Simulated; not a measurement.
# Geometry relaxation of LaCu2

The run: geometry relaxation of LaCu2 (Cmmm, 6 atoms in the cell). Method and program: DFT PBE, scalar-relativistic, plane waves, PAW, no spin polarisation.

The structure derives from a Materials Project entry. It belongs to a series of runs on one base structure; here: Gd -> La on all its sites, cell and atoms relaxed. Figures and captions count atoms from 1; the log counts them from 0 in places.

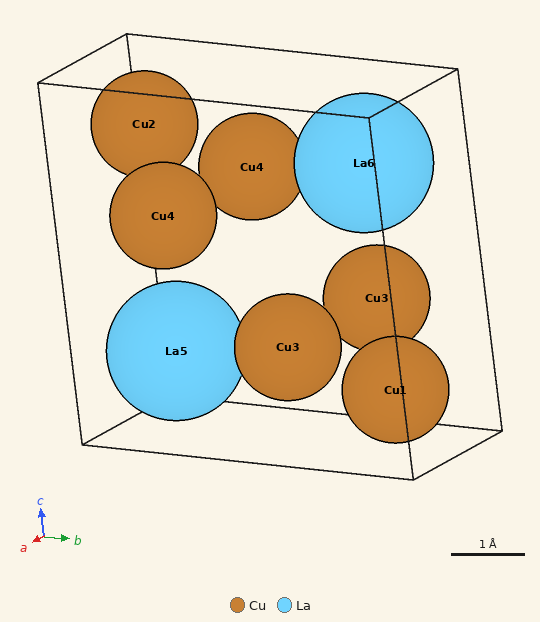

**Figure 1.** The starting structure (spheres-only view of the reduced cell, seen slightly off an axis; atoms are numbered from 1 in the order of the input). An atom can appear more than once, as a periodic image.

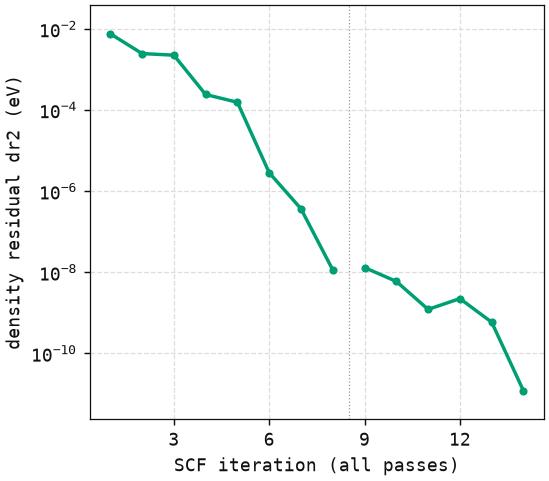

**Figure 2.** Convergence of the self-consistent field: density residual dr2 against the SCF iteration. The dotted lines part the SCF passes of the relaxation: geometry steps, rejected trials and re-solves on a re-selected basis. The passes take 8 and 6 iterations.

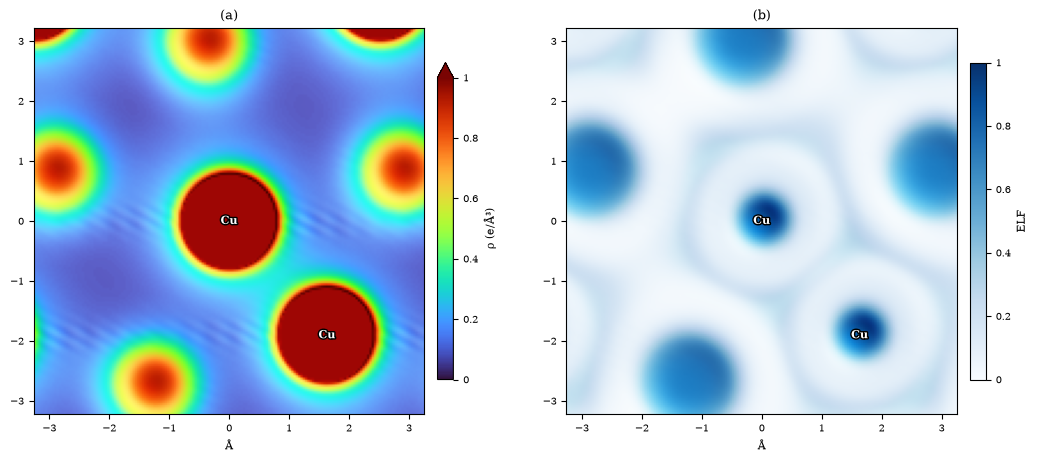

**Figure 3.** (a) valence charge density (pseudo); (b) ELF on the (11̄0) plane of the calculation cell. Cu–Cu (2.51 Å): ρ is about 0.3 e/Å³ halfway; the ELF is about 0.25 at the midpoint (no localised pair between them). Away from the nuclei the density in this plane falls to 0.06 e/Å³ at its lowest. The strong features right at Cu lie inside the PAW spheres (semicore, d or f shells) and say nothing about bonding. The fields are those of the smooth PAW valence density.

These pictures come from the run below.

Input:
```yaml
crystal:
  lattice:
    - [-2.154580371, 3.8586631639, 3.784049646]
    - [2.154580371, -3.8586631639, 3.784049646]
    - [2.154580371, 3.8586631639, -3.784049646]
  atoms:
    - { symbol: Cu, position: [0.8341616031, 0.3341807806, 0.4999808225] }
    - { symbol: Cu, position: [0.1658383969, 0.6658192194, 0.5000191775] }
    - { symbol: Cu, position: [0.6658000418, 0.6658192194, -1.91775e-05] }
    - { symbol: Cu, position: [0.3341999582, 0.3341807806, 1.0000191775] }
    - { symbol: La, position: [0.750016407, 1.000016407, 0.75] }
    - { symbol: La, position: [0.249983593, -1.6407e-05, 0.25] }
basis:
  ecutwfc: 420
kpoints:
  mp_grid: { grid: [8, 8, 8] }
hamiltonian:
  xc: pbe
scf:
  occupations: { method: gaussian, width: 0.05 }
output:
  forces: true
  stress: true
  eigenvalues: true
  write_density: true
  write_potential: true
  elf: true
  volumetric_format: npy
relax:
  adjacent_minimum: "off"
  f_tol: 0.01
  max_steps: 50
  cell: { stress_tol: 0.1 }
```

Launch command:
```bash
dft run input.yaml --threads 8 --pin off --max-ram 14336MiB --backend cpu --events-out ev --progress --plain --runs-dir out
```

Log:
```
Engine: dft, aarch64-unknown-linux-gnu
Pseudopotentials: kind: paw
Pseudopotential: Cu, paw, valence charge 19, recommended cutoff 420 eV (normal), Cu.paw
Pseudopotential: La, paw, valence charge 11, recommended cutoff 420 eV (normal), La.paw
Functional definition: PBE
  parameter kappa = 0.804
  parameter beta = 0.06672455060314922
  exchange = pbe_x(kappa = kappa, mu = beta*pi^2/3)
  correlation = pbe_c(beta = beta)
Crystal: 6 atoms, lattice volume = 125.839 Å³
Basis set: ecut = 420 eV, 2439 PW (Γ), exchange–correlation on 80×80×80 points (8 copies of the dense FFT grid, shifted against one another)
Bands: 59, of which v1, the nominal top of the filled ones, is band 49 counted from 1 (48 counted from 0)
Symmetry: 8 space group operations
Space group: Imma (ITA 74), of the structure as read, at distance tolerance 5.0e-5 Å
k-points: 95 of 512
Non-local potential: Cu, projectors of the file, l = 0: 3, l = 1: 2, l = 2: 3, l = 3: 1
Non-local potential: La, projectors of the file, l = 0: 3, l = 1: 2, l = 2: 2, l = 3: 3
PAW form: soft (Blöchl's): semilocal exchange-correlation on the pseudo side does not see the compensation charge
PAW one-centre angular grid: Cu, 590 points (default); XC on 64 Gauss nodes
PAW one-centre angular grid: La, 590 points (default); XC on 64 Gauss nodes
Initial density: superposition of atomic densities (neutral atoms: chi_scale 0, normalization atom), corrected by the library's trained network
Initial wavefunctions: pseudopotential atomic-orbital guess
Functional: x = pbe(κ = 0.804, μ = 0.2195149727645171), c = pbe(β = 0.06672455060314922)
SCF iter   1: F=—  HF=-39002.218048 eV  |F-HF|=—  |Δ(HF+E_count)|=         —  Δρ=2.23e-3  dr2=7.60e-3  ethr=1.77e-3  ⟨swp⟩=6.5  Hψ=20126  notcnv=0
preconditioner: auto → Kerker (q_TF=auto, 2.617 Å⁻¹)  [metal: Δε(μ)=0.012 eV  Ē_g=6.872 eV  σ=0.050 eV  W_gap=0.13  n_scr=40 (ndim 8)  ℏωp=26.1 eV  f_vac=0.000  D(μ)=2.94/eV (n_scr^D=16)]
SCF iter   2: F=—  HF=-39002.218633 eV  |F-HF|=—  |Δ(HF+E_count)|=   5.84e-4  Δρ=1.50e-3  dr2=2.46e-3  ethr=7.76e-6  ⟨swp⟩=2.6  Hψ=11450  notcnv=0  defer=55
SCF iter   3: F=—  HF=-39002.218386 eV  |F-HF|=—  |Δ(HF+E_count)|=   2.46e-4  Δρ=1.20e-3  dr2=2.25e-3  ethr=2.51e-6  ⟨swp⟩=2.0  Hψ=7412  notcnv=0  defer=55
SCF iter   4: F=—  HF=-39002.218137 eV  |F-HF|=—  |Δ(HF+E_count)|=   2.49e-4  Δρ=3.85e-4  dr2=2.41e-4  ethr=2.30e-6  ⟨swp⟩=2.0  Hψ=7211  notcnv=0  defer=55
SCF iter   5: F=—  HF=-39002.218129 eV  |F-HF|=—  |Δ(HF+E_count)|=   7.51e-6  Δρ=4.00e-4  dr2=1.55e-4  ethr=2.45e-7  ⟨swp⟩=2.3  Hψ=7900  notcnv=0  defer=55
SCF iter   6: F=—  HF=-39002.218110 eV  |F-HF|=—  |Δ(HF+E_count)|=   1.87e-5  Δρ=3.41e-5  dr2=2.84e-6  ethr=1.58e-7  ⟨swp⟩=2.0  Hψ=7255  notcnv=0  defer=55
SCF iter   7: F=—  HF=-39002.218082 eV  |F-HF|=—  |Δ(HF+E_count)|=   2.87e-5  Δρ=2.00e-5  dr2=3.66e-7  ethr=2.89e-9  ⟨swp⟩=2.1  Hψ=9284  notcnv=0  defer=55
SCF iter   8: F=-39002.218082 eV  HF=-39002.218082 eV  |F-HF|=4.95e-9  |Δ(HF+E_count)|=   5.88e-8  Δρ=3.41e-6  dr2=1.14e-8  ethr=1.02e-10  ⟨swp⟩=13.7  Hψ=42063  notcnv=0
SCF 1 converged in 8 iterations: F = -39002.218082 eV  dr2 = 1.14e-8
  greatest PAW one-centre occupation: 1.000 electrons in one spin orbital (limit 2), on the Cu atom at site 1 (counted from 0), in its partial waves of l = 0
relax step   1: F+E_penalty+E_count = -39002.21808172 eV  Δ(F+E_penalty+E_count) = +0.000e0 eV  max|allowed force component| = 2.337e-3 eV/Å  Δτ_max = 0.0000 Å  P = +0.021 GPa  Ω = 125.839 Å³  (8 SCF iters, dr2 threshold 1.00e-7 eV, accepted)
Initial density: handed on by an earlier stage of this run
Initial wavefunctions: pseudopotential atomic-orbital guess (no wavefunctions were taken with the density)
iter 1 solved again at ethr=3.74e-7 eV; its pass at ethr=3.10e-3 eV (dr2=3.67e-4 eV) is discarded
SCF iter   1: F=—  HF=-39002.218111 eV  |F-HF|=—  |Δ(HF+E_count)|=         —  Δρ=3.77e-6  dr2=1.30e-8  ethr=3.74e-7  ⟨swp⟩=3.1  Hψ=35904  notcnv=0
eigensolver tolerance schedule: the retry pair's looser diagonalisation over-reported the residual by 28265.83 of it (diagonalisation noise at an unbounded share of the residual, at the tolerance the schedule requests for it); recorded, not acted on — ethr = c·dr2/N_el stays at c = 1.0e-1
preconditioner: auto → Kerker (q_TF=auto, 2.617 Å⁻¹)  [metal: Δε(μ)=0.020 eV  Ē_g=6.885 eV  σ=0.050 eV  W_gap=0.22  n_scr=40 (ndim 8)  ℏωp=26.1 eV  f_vac=0.000  D(μ)=2.96/eV (n_scr^D=16)]
SCF iter   2: F=—  HF=-39002.218082 eV  |F-HF|=—  |Δ(HF+E_count)|=   2.88e-5  Δρ=2.29e-6  dr2=5.92e-9  ethr=1.32e-11  ⟨swp⟩=4.0  Hψ=15107  notcnv=0
SCF iter   3: F=—  HF=-39002.218082 eV  |F-HF|=—  |Δ(HF+E_count)|=   2.44e-9  Δρ=1.11e-6  dr2=1.21e-9  ethr=6.04e-12  ⟨swp⟩=2.0  Hψ=8532  notcnv=0
SCF iter   4: F=—  HF=-39002.218082 eV  |F-HF|=—  |Δ(HF+E_count)|=  8.00e-11  Δρ=1.56e-6  dr2=2.23e-9  ethr=1.24e-12  ⟨swp⟩=2.0  Hψ=10008  notcnv=0
SCF iter   5: F=—  HF=-39002.218082 eV  |F-HF|=—  |Δ(HF+E_count)|=  1.60e-10  Δρ=7.16e-7  dr2=5.85e-10  ethr=1.24e-12  ⟨swp⟩=2.0  Hψ=7178  notcnv=0
SCF iter   6: F=-39002.218082 eV  HF=-39002.218082 eV  |F-HF|=1.46e-11  |Δ(HF+E_count)|=  7.28e-11  Δρ=6.94e-8  dr2=1.19e-11  ethr=1.00e-12  ⟨swp⟩=5.8  Hψ=30908  notcnv=0
SCF 2 converged in 6 iterations: F = -39002.218082 eV  dr2 = 1.19e-11
  greatest PAW one-centre occupation: 1.000 electrons in one spin orbital (limit 2), on the Cu atom at site 3 (counted from 0), in its partial waves of l = 0
relax step   2: F+E_penalty+E_count = -39002.21808172 eV  Δ(F+E_penalty+E_count) = -1.455e-9 eV  max|allowed force component| = 2.335e-3 eV/Å  Δτ_max = 0.0000 Å  P = +0.021 GPa  Ω = 125.839 Å³  stress off target by 7.24e-2 GPa  SCF on the basis re-selected at this cell (its energy is not comparable with the rows above)  (6 SCF iters)
basis re-selected at this cell: Δ(F+E_penalty+E_count) = -1.455e-9 eV, ΔP = +0.000 GPa vs the last step (what re-selecting the basis moved, of the pressure what is left beyond the Pulay correction that the steps carried, after the strain that the cell walked since its last selection, with what the two solves' SCF thresholds leave and, on support functions, any second-order correction that the steps lacked; it is no measure of the basis error at this ecutwfc). This SCF's stress stands 7.24e-2 GPa from its target on what of the cell is left free (relax.cell.stress_tol is 1.00e-1 GPa) and its largest allowed force component is 2.33e-3 eV/Å (relax.f_tol is 1.00e-2 eV/Å): within both
SCF converged after 6 iterations
Free energy (F): -39002.218082 eV
Harris-Foulkes:  -39002.218082 eV  (|F-HF|=1.46e-11)
Internal energy: -39002.214387 eV  (E = F + TS)
E sigma→0 (E₀):  -39002.216234 eV
Entropy (-TS):   -0.003694 eV (-0.616 meV/atom)
Fermi energy:    12.751935 eV
--- Per-component energies (eV) ---
  E_band       = -1808.587512
  E_kinetic    = 1583.405197
  E_local      = -22045.004576  (includes V_loc(G=0)·N_el)
  E_nonlocal   = 1741.310137
  E_hartree    = 9795.751236
  E_xc         = -635.245195
  E_vxc        = -754.942555  (∫ρ·V_xc dr)
  E_paw        = -17478.815639  (= ΣΔE_a)
  E_vpaw       = -1924.859234  (= ΣTr[D̂ρ^β])
  E_aug_tail   = 0.001120  (compensation charges beyond the density's cutoff)
  E_ewald      = -11963.616667
  E_smearing   = -0.003694  (= −TS)
  E_closure    = 0.000000  (closes the sum)
  Σ components = -39002.218082   (vs F -39002.218082, Δ=0.00e0)
--- Forces (eV/Å), atoms counted from 1 ---
  atom   1  Cu     0.00000000     0.00005027    -0.00233483
  atom   2  Cu     0.00000000    -0.00005027     0.00233483
  atom   3  Cu     0.00000000     0.00005027     0.00233483
  atom   4  Cu     0.00000000    -0.00005027    -0.00233483
  atom   5  La     0.00000000    -0.00000000    -0.00012201
  atom   6  La     0.00000000     0.00000000     0.00012201
  max |Σ_I F_I| component: 1.73e-18 eV/Å
--- Stress (GPa, compression-positive) ---
        0.008616      -0.000000      -0.000000
       -0.000000       0.072370      -0.000000
       -0.000000      -0.000000      -0.016889
  P = ⅓ Tr σ = 0.0214 GPa (0.214 kbar)
--- Band table (eV; the first three rows and the last of 95) ---
  k-point 0: bands = ["-100.0197", "-100.0168", "-100.0137", "-100.0107", "-57.4063", "-57.4033", "-57.4000", "-57.3971", "-57.3946", "-57.3939", "-57.3907", "-57.3809", "-57.3603", "-57.3556", "-57.3525", "-57.3466", "-19.9567", "-19.8846", "-4.0238", "-3.7839", "-3.5553", "-3.5527", "-3.5522", "-3.4306", "6.3646", "8.0446", "8.9294", "9.0508", "9.2357", "9.2811", "9.4654", "9.5301", "9.5308", "9.5592", "9.5862", "9.7141", "9.7647", "9.9714", "9.9835", "10.0502", "10.0998", "10.1252", "10.1347", "10.2258", "10.4642", "10.8001", "11.7837", "12.1506", "12.1967", "12.9280", "13.0419", "13.2767", "13.7781", "14.3126", "14.4303", "14.6098", "14.6741", "14.6756", "14.6867"]
  k-point 1: bands = ["-100.0195", "-100.0166", "-100.0139", "-100.0110", "-57.4061", "-57.4021", "-57.3998", "-57.3969", "-57.3952", "-57.3941", "-57.3910", "-57.3798", "-57.3641", "-57.3564", "-57.3501", "-57.3464", "-19.9519", "-19.8855", "-3.9978", "-3.7748", "-3.5955", "-3.5900", "-3.5578", "-3.4552", "6.6015", "8.1882", "9.0070", "9.0143", "9.2328", "9.2687", "9.4193", "9.4320", "9.5154", "9.5249", "9.5682", "9.8269", "9.8403", "9.9351", "9.9510", "10.0441", "10.1118", "10.1340", "10.1623", "10.2645", "10.4110", "10.8049", "10.8507", "12.3737", "12.7604", "13.0665", "13.1671", "13.3294", "13.5817", "14.3465", "14.4669", "14.6000", "14.6587", "14.6684", "14.6777"]
  k-point 2: bands = ["-100.0189", "-100.0159", "-100.0145", "-100.0116", "-57.4053", "-57.3991", "-57.3987", "-57.3968", "-57.3962", "-57.3948", "-57.3917", "-57.3766", "-57.3711", "-57.3588", "-57.3472", "-57.3458", "-19.9391", "-19.8887", "-3.9271", "-3.7477", "-3.6937", "-3.6750", "-3.5764", "-3.5211", "7.2227", "8.5595", "8.9696", "9.1203", "9.2016", "9.2387", "9.2472", "9.2544", "9.4525", "9.5031", "9.6910", "9.8413", "9.8860", "9.9096", "10.0163", "10.0292", "10.0622", "10.1489", "10.2383", "10.3258", "10.3331", "10.3405", "10.7885", "12.2430", "12.8682", "13.1499", "13.2633", "13.4394", "13.5702", "14.2135", "14.5246", "14.5770", "14.6600", "14.6978", "14.7046"]
  k-point 94: bands = ["-100.0197", "-100.0168", "-100.0137", "-100.0107", "-57.4063", "-57.4033", "-57.4001", "-57.3970", "-57.3946", "-57.3938", "-57.3909", "-57.3810", "-57.3604", "-57.3556", "-57.3525", "-57.3466", "-19.9328", "-19.9055", "-4.1232", "-3.9143", "-3.6249", "-3.4791", "-3.4777", "-3.3995", "8.3445", "8.6148", "8.9174", "9.1408", "9.1789", "9.1917", "9.2546", "9.2960", "9.3007", "9.3434", "9.6314", "9.6500", "9.6686", "9.7124", "9.7429", "9.9430", "10.1663", "10.2079", "10.2533", "10.2637", "10.2979", "10.3149", "10.4378", "11.0726", "13.3560", "13.8656", "14.2189", "14.2232", "14.2457", "14.3111", "14.5894", "14.6161", "14.6196", "14.6483", "14.8057"]
--- Relaxed structure (1 steps of the walk, 1 accepted, 1 SCFs on fresh bases) ---
  F+E_penalty+E_count = -39002.21808172 eV   max|allowed force component| = 2.335e-3 eV/Å   (the final SCF, on the basis selected at the relaxed cell)
  cell:  # Å, volume = 125.8393 Å³
    - [-2.154580371, 3.8586631639, 3.784049646]
    - [2.154580371, -3.8586631639, 3.784049646]
    - [2.154580371, 3.8586631639, -3.784049646]
  atoms:
    - { symbol: Cu, position: [0.8341616030999999, 0.33418078062500006, 0.49998082247499986] }
    - { symbol: Cu, position: [0.1658383969, 0.6658192193750001, 0.5000191775250001] }
    - { symbol: Cu, position: [0.6658000418499999, 0.6658192193749999, -1.9177525000002506e-5] }
    - { symbol: Cu, position: [0.33419995815, 0.33418078062500006, 1.000019177525] }
    - { symbol: La, position: [0.750016407, 1.000016407, 0.7499999999999999] }
    - { symbol: La, position: [0.24998359299999998, -1.6406999999992167e-5, 0.24999999999999997] }
```

Trajectory as extended XYZ (Å, eV, eV/Å), 2 frames, from step=1 to step=2:
```
6
Lattice="-2.1546 3.8587 3.7841 2.1546 -3.8587 3.7841 2.1546 3.8587 -3.7841" Properties=species:S:1:pos:R:3:forces:R:3 step=1 energy=-39002.21808 pressure_GPa=0.02
Cu    0.0000    3.8585    2.5291    0.0000   0.0001  -0.0023
Cu    2.1546    0.0001    1.2549    0.0000  -0.0001   0.0023
Cu    0.0000   -0.0001    5.0390    0.0000   0.0001   0.0023
Cu    2.1546    3.8588   -1.2549    0.0000  -0.0001  -0.0023
La    2.1546    1.9293    3.7842    0.0000   0.0000  -0.0001
La    0.0000    1.9293   -0.0001    0.0000   0.0000   0.0001
6
Lattice="-2.1546 3.8587 3.7841 2.1546 -3.8587 3.7841 2.1546 3.8587 -3.7841" Properties=species:S:1:pos:R:3:forces:R:3 step=2 energy=-39002.21808 pressure_GPa=0.02
Cu    0.0000    3.8585    2.5291    0.0000   0.0001  -0.0023
Cu    2.1546    0.0001    1.2549    0.0000  -0.0001   0.0023
Cu    0.0000   -0.0001    5.0390    0.0000   0.0001   0.0023
Cu    2.1546    3.8588   -1.2549    0.0000  -0.0001  -0.0023
La    2.1546    1.9293    3.7842    0.0000   0.0000  -0.0001
La    0.0000    1.9293   -0.0001    0.0000   0.0000   0.0001
```

Results in brief:

| quantity | value |
| --- | --- |
| outcome | converged |
| space group (tolerance 0.01 Å) | Cmmm (65) |
| electrons treated | 98 |
| free energy | −39002.2181 eV |
| Fermi energy | 12.752 eV |
| gap on the k-point mesh | none (metallic) |
| pressure | 0.02 GPa |
| final volume | 125.84 Å³ |
| largest force (length of the vector) at the end | 0.002 eV/Å |
| final cell | a = 5.818 Å, b = 5.818 Å, c = 5.818 Å, α = 136.53°, β = 96.91°, γ = 98.86° |
| hardware | 8 threads of Arm Neoverse V2, 24 GiB of memory available, shared host |
| wall time | 13 s (CPU time 1.7 min) |
| peak memory | 0.98 GiB |
